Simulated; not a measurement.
# Geometry relaxation of Cu

Cu (1 atom in the cell), computed with DFT r2SCAN, scalar-relativistic, plane waves, PAW, no spin polarisation.

The structure derives from a Materials Project entry. Figures and captions count atoms from 1; the log counts them from 0 in places.

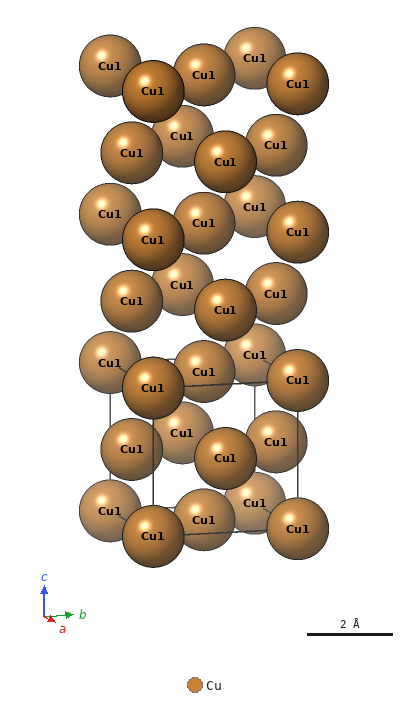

The starting structure (spheres-only view of the cell 4 times as large as that of the calculation, set on its symmetry axes, repeated 1 × 1 × 3, seen slightly off an axis; atoms are numbered from 1 in the order of the input). An atom can appear more than once, as a periodic image.

Results in brief:

- outcome: converged
- space group (tolerance 0.01 Å): Fm-3m (225)
- electrons treated: 19
- free energy: −6631.2395 eV
- Fermi energy: 17.229 eV
- gap on the k-point mesh: none (metallic)
- pressure: 0.00 GPa
- final volume: 11.44 Å³
- largest force (length of the vector) at the end: under 0.001 eV/Å
- final cell: a = 2.529 Å, b = 2.529 Å, c = 2.529 Å, α = 60.00°, β = 60.00°, γ = 60.00°
- hardware: 1 thread of Arm Neoverse V1, 24 GiB of memory available, shared host
- wall time: 24 s
- peak memory: 0.37 GiB

Input file:
```yaml
crystal:
  lattice:
    - [0.0, 1.7887153358, 1.7887153358]
    - [1.7887153358, 0.0, 1.7887153358]
    - [1.7887153358, 1.7887153358, 0.0]
  atoms:
    - { symbol: Cu, position: [0.0, 0.0, 0.0] }
basis:
  ecutwfc: 500
kpoints:
  mp_grid: { grid: [20, 20, 20] }
hamiltonian:
  xc: r2scan
scf:
  occupations: { method: gaussian, width: 0.1 }
output:
  forces: true
  stress: true
  eigenvalues: true
  write_density: true
  write_potential: true
  elf: true
  volumetric_format: npy
relax:
  adjacent_minimum: "off"
  f_tol: 0.005
  max_steps: 80
  cell: { stress_tol: 0.05 }
```

Launch command:
```bash
dft run input.yaml --threads 1 --pin off --max-ram 2560MiB --backend cpu --events-out ev --progress --plain --runs-dir out
```

Output:
```
Engine: dft, aarch64-unknown-linux-gnu
Pseudopotentials: kind: paw
Pseudopotential: Cu, paw, valence charge 19, recommended cutoff 500 eV (meta_gga), Cu.paw
Functional definition: r2SCAN
  parameter k0 = 0.174
  parameter k1 = 0.065
  parameter a1 = 4.9479
  exchange = r2scan_x(k0 = k0, k1 = k1, a1 = a1)
  correlation = r2scan_c
Crystal: 1 atoms, lattice volume = 11.446 Å³
Basis set: ecut = 500 eV, 283 PW (Γ), exchange–correlation on 80×80×80 points (64 copies of the dense FFT grid, shifted against one another)
Bands: 14, of which v1, the nominal top of the filled ones, is band 10 counted from 1 (9 counted from 0)
Symmetry: 48 space group operations
Space group: Fm-3m (ITA 225), of the structure as read, at distance tolerance 2.3e-5 Å
k-points: 256 of 8000
Non-local potential: Cu, projectors of the file, l = 0: 3, l = 1: 2, l = 2: 3, l = 3: 1
PAW form: soft (Blöchl's): semilocal exchange-correlation on the pseudo side does not see the compensation charge
PAW frozen core: Cu, regenerated for the run's functional (the file was generated under x = pbe(κ = 0.804, μ = 0.2195149727645171), c = pbe(β = 0.06672455060314922))
PAW one-centre angular grid: Cu, 590 points (default); XC on 160 Gauss nodes
Initial density: superposition of atomic densities (neutral atoms: chi_scale 0, normalization atom), corrected by the library's trained network
Initial wavefunctions: pseudopotential atomic-orbital guess
Functional: x = r2scan, c = r2scan; τ floored in thin density (d = 2e-4 eV/Å³)
SCF iter   1: F=—  HF=-6631.258083 eV  |F-HF|=—  |Δ(HF+E_count)|=         —  Δρ=4.06e-2  dr2=1.03e-1  dr2_τ=7.57e-4  ethr=1.77e-3  ⟨swp⟩=5.1  Hψ=17846  notcnv=0
preconditioner: auto → none  [metal: Δε(μ)=0.083 eV  Ē_g=18.365 eV  σ=0.100 eV  W_gap=0.43  n_scr=0 (ndim 8)  ℏωp=36.4 eV  f_vac=0.000  D(μ)=0.22/eV (n_scr^D=0)]
SCF iter   2: F=—  HF=-6631.269283 eV  |F-HF|=—  |Δ(HF+E_count)|=   1.12e-2  Δρ=3.92e-2  dr2=9.44e-2  dr2_τ=1.10e-3  ethr=5.41e-4  ⟨swp⟩=2.7  Hψ=8293  notcnv=0  defer=104
SCF iter   3: F=—  HF=-6631.239523 eV  |F-HF|=—  |Δ(HF+E_count)|=   2.98e-2  Δρ=4.73e-3  dr2=1.47e-3  dr2_τ=9.78e-6  ethr=4.97e-4  ⟨swp⟩=2.1  Hψ=6070  notcnv=0  defer=104
SCF iter   4: F=—  HF=-6631.239444 eV  |F-HF|=—  |Δ(HF+E_count)|=   7.90e-5  Δρ=3.56e-4  dr2=1.26e-5  dr2_τ=6.13e-7  ethr=7.74e-6  ⟨swp⟩=1.3  Hψ=4359  notcnv=0  defer=104
SCF iter   5: F=—  HF=-6631.239449 eV  |F-HF|=—  |Δ(HF+E_count)|=   4.98e-6  Δρ=1.53e-4  dr2=1.36e-6  dr2_τ=2.54e-8  ethr=6.65e-8  ⟨swp⟩=2.3  Hψ=4756  notcnv=0  defer=104
SCF iter   6: F=—  HF=-6631.239452 eV  |F-HF|=—  |Δ(HF+E_count)|=   2.99e-6  Δρ=4.34e-5  dr2=1.37e-7  dr2_τ=1.23e-9  ethr=7.18e-9  ⟨swp⟩=2.0  Hψ=4914  notcnv=0  defer=104
SCF iter   7: F=-6631.239452 eV  HF=-6631.239452 eV  |F-HF|=8.09e-11  |Δ(HF+E_count)|=   2.27e-8  Δρ=1.31e-6  dr2=5.55e-11  dr2_τ=7.34e-12  ethr=5.26e-10  ⟨swp⟩=9.5  Hψ=22699  notcnv=0
SCF 1 converged in 7 iterations: F = -6631.239452 eV  dr2 = 5.55e-11
  greatest PAW one-centre occupation: 1.000 electrons in one spin orbital (limit 2), on the Cu atom at site 0 (counted from 0), in its partial waves of l = 0
relax step   1: F+E_penalty+E_count = -6631.23945243 eV  Δ(F+E_penalty+E_count) = +0.000e0 eV  max|allowed force component| = 0.000e0 eV/Å  Δτ_max = 0.0000 Å  P = -0.106 GPa  Ω = 11.446 Å³  (7 SCF iters, dr2 threshold 1.00e-7 eV, accepted)
Crystal: 1 atoms, lattice volume = 11.442 Å³
Initial density: handed on by an earlier stage of this run
Initial wavefunctions: those handed on with the density
iter 1 solved again at ethr=9.07e-9 eV; its pass at ethr=3.10e-3 eV (dr2=1.72e-6 eV) is discarded
SCF iter   1: F=—  HF=-6631.239455 eV  |F-HF|=—  |Δ(HF+E_count)|=         —  Δρ=1.55e-4  dr2=1.68e-6  dr2_τ=1.15e-6  ethr=9.07e-9  ⟨swp⟩=1.1  Hψ=20065  notcnv=0
preconditioner: auto → none  [metal: Δε(μ)=0.049 eV  Ē_g=18.142 eV  σ=0.100 eV  W_gap=0.26  n_scr=0 (ndim 8)  ℏωp=36.4 eV  f_vac=0.000  D(μ)=0.24/eV (n_scr^D=0)]
SCF iter   2: F=—  HF=-6631.239457 eV  |F-HF|=—  |Δ(HF+E_count)|=   2.19e-6  Δρ=2.09e-4  dr2=2.60e-6  dr2_τ=1.82e-8  ethr=8.83e-9  ⟨swp⟩=2.3  Hψ=5417  notcnv=0
SCF iter   3: F=-6631.239456 eV  HF=-6631.239456 eV  |F-HF|=2.01e-8  |Δ(HF+E_count)|=   7.20e-7  Δρ=1.78e-5  dr2=1.18e-8  dr2_τ=7.07e-11  ethr=1.47e-10  ⟨swp⟩=5.9  Hψ=19951  notcnv=0
SCF 2 converged in 3 iterations: F = -6631.239456 eV  dr2 = 1.18e-8
relax step   2: F+E_penalty+E_count = -6631.23945615 eV  Δ(F+E_penalty+E_count) = -3.715e-6 eV  max|allowed force component| = 0.000e0 eV/Å  Δτ_max = 0.0000 Å  P = -0.053 GPa  Ω = 11.442 Å³  energy of the carried Pulay correction = +1.919e-6 eV  (3 SCF iters, dr2 threshold 2.79e-8 eV, accepted)
Crystal: 1 atoms, lattice volume = 11.439 Å³
iter 1 solved again at ethr=8.05e-9 eV; its pass at ethr=3.10e-3 eV (dr2=1.53e-6 eV) is discarded
SCF iter   1: F=—  HF=-6631.239457 eV  |F-HF|=—  |Δ(HF+E_count)|=         —  Δρ=1.42e-4  dr2=1.49e-6  dr2_τ=1.19e-6  ethr=8.05e-9  ⟨swp⟩=1.2  Hψ=20191  notcnv=0
preconditioner: auto → none  [metal: Δε(μ)=0.049 eV  Ē_g=18.146 eV  σ=0.100 eV  W_gap=0.26  n_scr=0 (ndim 8)  ℏωp=36.4 eV  f_vac=0.000  D(μ)=0.24/eV (n_scr^D=0)]
SCF iter   2: F=—  HF=-6631.239459 eV  |F-HF|=—  |Δ(HF+E_count)|=   2.24e-6  Δρ=1.96e-4  dr2=2.23e-6  dr2_τ=1.56e-8  ethr=7.82e-9  ⟨swp⟩=2.1  Hψ=5171  notcnv=0
SCF iter   3: F=—  HF=-6631.239459 eV  |F-HF|=—  |Δ(HF+E_count)|=   6.11e-7  Δρ=2.17e-5  dr2=1.50e-8  dr2_τ=1.17e-10  ethr=7.82e-9  ⟨swp⟩=2.1  Hψ=4792  notcnv=0
SCF iter   4: F=-6631.239459 eV  HF=-6631.239459 eV  |F-HF|=2.59e-9  |Δ(HF+E_count)|=   3.67e-9  Δρ=4.17e-6  dr2=1.14e-9  dr2_τ=3.05e-11  ethr=3.74e-11  ⟨swp⟩=6.9  Hψ=18284  notcnv=0
SCF 3 converged in 4 iterations: F = -6631.239459 eV  dr2 = 1.14e-9
relax step   3: F+E_penalty+E_count = -6631.23945874 eV  Δ(F+E_penalty+E_count) = -2.592e-6 eV  max|allowed force component| = 0.000e0 eV/Å  Δτ_max = 0.0000 Å  P = -0.001 GPa  Ω = 11.439 Å³  energy of the carried Pulay correction = +3.871e-6 eV  (4 SCF iters, dr2 threshold 7.10e-9 eV, accepted)
Initial wavefunctions: pseudopotential atomic-orbital guess (no wavefunctions were taken with the density)
iter 1 solved again at ethr=6.68e-11 eV; its pass at ethr=3.10e-3 eV (dr2=1.27e-8 eV) is discarded
SCF iter   1: F=—  HF=-6631.239454 eV  |F-HF|=—  |Δ(HF+E_count)|=         —  Δρ=4.48e-6  dr2=1.37e-9  dr2_τ=1.33e-10  ethr=6.68e-11  ⟨swp⟩=4.1  Hψ=31272  notcnv=0
preconditioner: auto → none  [metal: Δε(μ)=0.049 eV  Ē_g=18.147 eV  σ=0.100 eV  W_gap=0.26  n_scr=0 (ndim 8)  ℏωp=36.4 eV  f_vac=0.000  D(μ)=0.24/eV (n_scr^D=0)]
SCF iter   2: F=—  HF=-6631.239454 eV  |F-HF|=—  |Δ(HF+E_count)|=   2.35e-9  Δρ=6.26e-6  dr2=1.51e-9  dr2_τ=2.24e-11  ethr=7.23e-12  ⟨swp⟩=2.1  Hψ=5110  notcnv=0
SCF iter   3: F=—  HF=-6631.239454 eV  |F-HF|=—  |Δ(HF+E_count)|=  7.24e-10  Δρ=1.67e-6  dr2=2.48e-10  dr2_τ=3.92e-12  ethr=7.23e-12  ⟨swp⟩=2.0  Hψ=4963  notcnv=0
SCF iter   4: F=—  HF=-6631.239454 eV  |F-HF|=—  |Δ(HF+E_count)|=  4.27e-10  Δρ=1.85e-6  dr2=1.52e-10  dr2_τ=4.01e-12  ethr=1.31e-12  ⟨swp⟩=2.0  Hψ=5836  notcnv=0
SCF iter   5: F=—  HF=-6631.239454 eV  |F-HF|=—  |Δ(HF+E_count)|=  2.73e-11  Δρ=9.12e-7  dr2=3.60e-11  dr2_τ=5.63e-13  ethr=1.00e-12  ⟨swp⟩=1.2  Hψ=3851  notcnv=0
SCF iter   6: F=-6631.239454 eV  HF=-6631.239454 eV  |F-HF|=0.00e0  |Δ(HF+E_count)|=  1.18e-11  Δρ=3.20e-7  dr2=4.90e-12  dr2_τ=4.97e-14  ethr=1.00e-12  ⟨swp⟩=4.0  Hψ=14335  notcnv=0
SCF 4 converged in 6 iterations: F = -6631.239454 eV  dr2 = 4.90e-12
relax step   4: F+E_penalty+E_count = -6631.23945377 eV  Δ(F+E_penalty+E_count) = +4.971e-6 eV  max|allowed force component| = 0.000e0 eV/Å  Δτ_max = 0.0000 Å  P = -0.001 GPa  Ω = 11.439 Å³  stress off target by 8.45e-4 GPa  SCF on the basis re-selected at this cell (its energy is not comparable with the rows above)  (6 SCF iters)
```

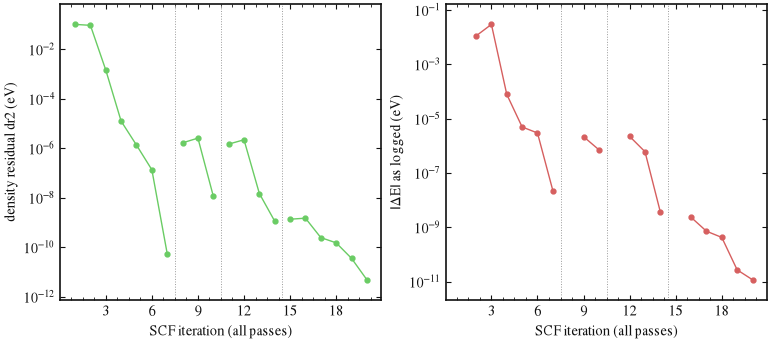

Convergence of the self-consistent field: density residual dr2 and size of the energy change against the SCF iteration. The dotted lines part the SCF passes of the relaxation: geometry steps, rejected trials and re-solves on a re-selected basis. The passes take 7, 3, 4 and 6 iterations.

```
basis re-selected at this cell: Δ(F+E_penalty+E_count) = +4.971e-6 eV, ΔP = -0.000 GPa vs the last step (what re-selecting the basis moved, of the pressure what is left beyond the Pulay correction that the steps carried, after the strain that the cell walked since its last selection, with what the two solves' SCF thresholds leave and, on support functions, any second-order correction that the steps lacked; it is no measure of the basis error at this ecutwfc). This SCF's stress stands 8.45e-4 GPa from its target on what of the cell is left free (relax.cell.stress_tol is 5.00e-2 GPa) and its largest allowed force component is 0.00e0 eV/Å (relax.f_tol is 5.00e-3 eV/Å): within both
SCF converged after 6 iterations
Free energy (F): -6631.239454 eV
Harris-Foulkes:  -6631.239454 eV  (|F-HF|=0.00e0)
Internal energy: -6631.238241 eV  (E = F + TS)
E sigma→0 (E₀):  -6631.238848 eV
Entropy (-TS):   -0.001213 eV (-1.213 meV/atom)
Fermi energy:    17.228810 eV
--- Per-component energies (eV) ---
  E_band       = -374.720700
  E_kinetic    = 300.030473
  E_local      = -4001.863371  (includes V_loc(G=0)·N_el)
  E_nonlocal   = 395.367038
  E_hartree    = 1769.367289
  E_xc         = -83.935844
  E_vxc        = -124.878873  (∫ρ·V_xc dr)
  E_paw        = -1678.114925  (= ΣΔE_a)
  E_vpaw       = -491.102373  (= ΣTr[D̂ρ^β])
  E_aug_tail   = 0.000154  (compensation charges beyond the density's cutoff)
  E_vtau       = 8.991861  (kinetic-family band-sum trace: ∫τ·v_τ [+ j·A + Jᵃ·Aᵃ] dr)
  E_ewald      = -3331.787947
  E_core_change = -0.301108  (= ΣΔE_core)
  E_smearing   = -0.001213  (= −TS)
  E_closure    = 0.000000  (closes the sum)
  Σ components = -6631.239454   (vs F -6631.239454, Δ=0.00e0)
--- Forces (eV/Å), atoms counted from 1 ---
  atom   1  Cu    -0.00000000     0.00000000     0.00000000
  max |Σ_I F_I| component: 9.04e-32 eV/Å
--- Stress (GPa, compression-positive) ---
       -0.000845       0.000000       0.000000
        0.000000      -0.000845       0.000000
        0.000000       0.000000      -0.000845
  P = ⅓ Tr σ = -0.0008 GPa (-0.008 kbar)
--- Band table (eV; the first three rows and the last of 256) ---
  k-point 0: bands = ["-99.2614", "-55.0147", "-55.0147", "-55.0147", "7.2715", "14.0465", "14.0465", "14.0465", "14.9104", "14.9104", "40.9070", "44.0025", "44.0025", "44.0025"]
  k-point 1: bands = ["-99.2610", "-55.0178", "-55.0151", "-55.0151", "7.3688", "14.0248", "14.0653", "14.0653", "14.9028", "14.9028", "40.4319", "42.6565", "43.6715", "43.6715"]
  k-point 2: bands = ["-99.2598", "-55.0267", "-55.0165", "-55.0165", "7.6579", "13.9646", "14.1155", "14.1155", "14.8858", "14.8858", "38.4361", "41.8411", "43.0398", "43.0398"]
  k-point 255: bands = ["-99.2398", "-55.0977", "-55.0977", "-55.0628", "12.7910", "13.4722", "13.4722", "14.8644", "15.6995", "23.8243", "23.8243", "25.9830", "26.8865", "47.0513"]
--- Relaxed structure (3 steps of the walk, 3 accepted, 1 SCFs on fresh bases) ---
  F+E_penalty+E_count = -6631.23945377 eV   max|allowed force component| = 0.000e0 eV/Å   (the final SCF, on the basis selected at the relaxed cell)
  cell:  # Å, volume = 11.4386 Å³
    - [-1.945907153920148e-34, 1.7883311155060713, 1.7883311155060713]
    - [1.7883311155060713, -1.8988222341337472e-34, 1.7883311155060713]
    - [1.7883311155060713, 1.7883311155060713, -1.997657026129244e-34]
  atoms:
    - { symbol: Cu, position: [0.0, 0.0, 0.0] }
```

Trajectory as extended XYZ (Å, eV, eV/Å), 4 frames, from step=1 to step=4:
```
1
Lattice="0.0000 1.7887 1.7887 1.7887 0.0000 1.7887 1.7887 1.7887 0.0000" Properties=species:S:1:pos:R:3:forces:R:3 step=1 energy=-6631.23945 pressure_GPa=-0.11
Cu    0.0000    0.0000    0.0000    0.0000   0.0000   0.0000
1
Lattice="0.0000 1.7885 1.7885 1.7885 0.0000 1.7885 1.7885 1.7885 0.0000" Properties=species:S:1:pos:R:3:forces:R:3 step=2 energy=-6631.23946 pressure_GPa=-0.05
Cu    0.0000    0.0000    0.0000    0.0000   0.0000   0.0000
1
Lattice="0.0000 1.7883 1.7883 1.7883 0.0000 1.7883 1.7883 1.7883 0.0000" Properties=species:S:1:pos:R:3:forces:R:3 step=3 energy=-6631.23946 pressure_GPa=-0.00
Cu    0.0000    0.0000    0.0000    0.0000   0.0000   0.0000
1
Lattice="0.0000 1.7883 1.7883 1.7883 0.0000 1.7883 1.7883 1.7883 0.0000" Properties=species:S:1:pos:R:3:forces:R:3 step=4 energy=-6631.23945 pressure_GPa=-0.00
Cu    0.0000    0.0000    0.0000    0.0000   0.0000   0.0000
```

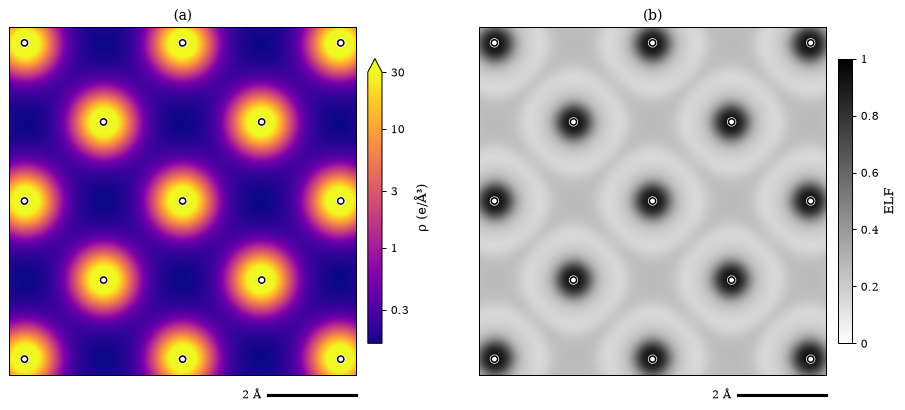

(a) valence charge density (pseudo); (b) electron localisation function on the (010) plane of the conventional cell. Circles mark the nuclei in the plane (Cu). Cu–Cu (2.53 Å): ρ at the midpoint is about 0.28 e/Å³; the ELF is about 0.20 at the midpoint; no localised pair between them. Away from the nuclei the density in this plane falls to 0.16 e/Å³ at its lowest. The strong features right at Cu lie inside the PAW spheres (semicore, d or f shells) and say nothing about bonding. Core electrons are frozen (PAW), so the fields are smoothed inside the atomic spheres.

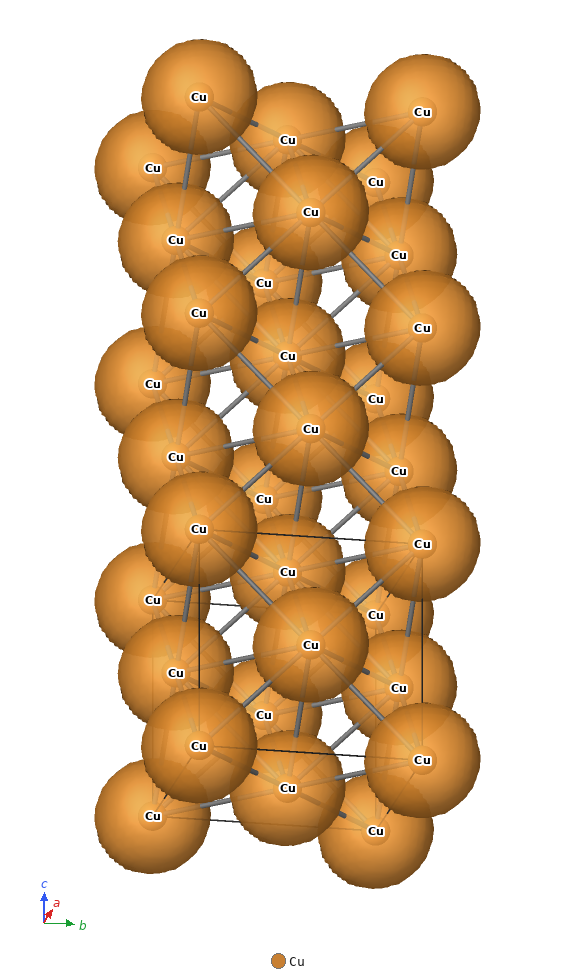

Isosurface of the valence pseudo-density at 0.6 e/Å³ (orange), seen at an oblique angle. Sticks mark near contacts. The outline is the cell set on symmetry axes. At this value the density breaks into separate islands; it holds about 85 % of the electrons treated as valence (semicore included). It is pinched off along the Cu–Cu (2.53 Å) contacts. On the grid the lowest density along these lines, outside the cores, is 0.28 e/Å³ (Cu–Cu, 2.53 Å).
